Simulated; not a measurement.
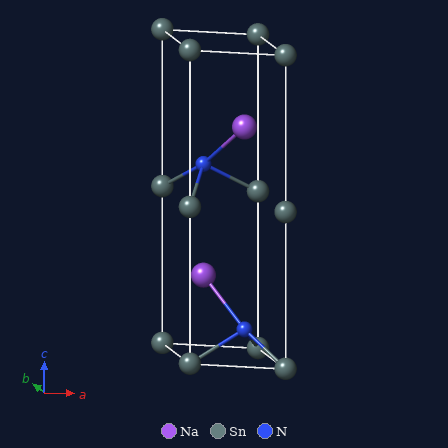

System: NaSnN, space group P6_3mc (No. 186). The picture shows the cell.

The given structure:
```yaml
crystal:
  lattice:
    - [3.33143, 0.00000, 0.00000]
    - [-1.66571, 2.88510, 0.00000]
    - [0.00000, 0.00000, 10.88116]
  atoms:
    - { symbol: Na, position: [0.33333, 0.66667, 0.24445] }
    - { symbol: Na, position: [0.66667, 0.33333, 0.74445] }
    - { symbol: Sn, position: [0.00000, 0.00000, 0.00113] }
    - { symbol: Sn, position: [0.00000, 0.00000, 0.50113] }
    - { symbol: N, position: [0.66667, 0.33333, 0.09906] }
    - { symbol: N, position: [0.33333, 0.66667, 0.59906] }
```

Calculation: Born effective charges by linear response at the zone centre, in units of the proton charge, Cartesian axes of the given cell; DFT, r2SCAN, plane waves, PAW. Level: r2SCAN, no spin polarisation.

| setting | value |
| --- | --- |
| periodic directions | 3 |
| potentials | PAW |
| wave cutoff | 500 eV |
| k mesh | 9×9×2 |

What does the calculation give for the mean Born effective charge of each atom? The cases: Na 1; Na 2; Sn 1; Sn 2; N 1; N 2.

N 1 and N 2 share the largest size, 2.89 e, and the charges add up to 0.00 e. Sn 1 and Sn 2 are equally anisotropic; for Sn 1: its diagonal components run from 0.40 to 2.51 e.

```
atom  mean Born effective charge (e)  Born charge xx (e)  Born charge zz (e)
Na 1                            1.09               0.897               1.474
Na 2                            1.09               0.897               1.474
Sn 1                            1.81               2.508               0.401
Sn 2                            1.81               2.508               0.401
 N 1                           -2.89              -3.405              -1.875
 N 2                           -2.89              -3.405              -1.875
```

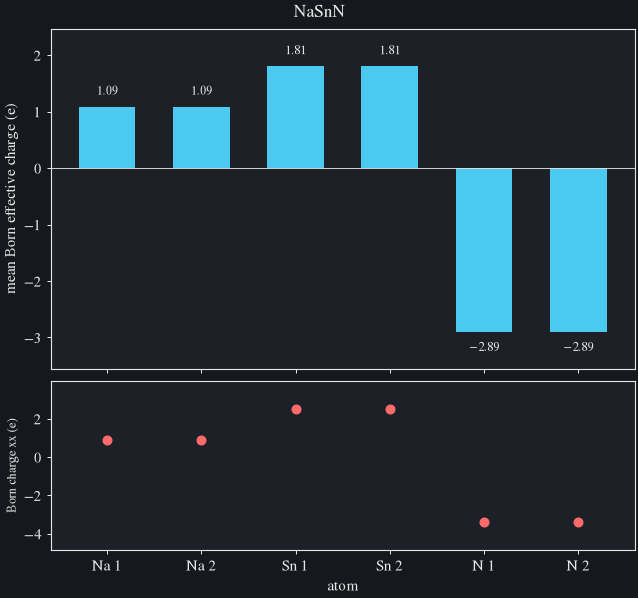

Run time: the run behind this (6 atoms in its input) took 5 min of wall time on 2 threads (processor not recorded). Launch command: `dft run input.yaml --threads 2 --pin off --max-ram 29491MiB --backend cpu --events-out ev --progress --plain --runs-dir out`. The program was a development build.
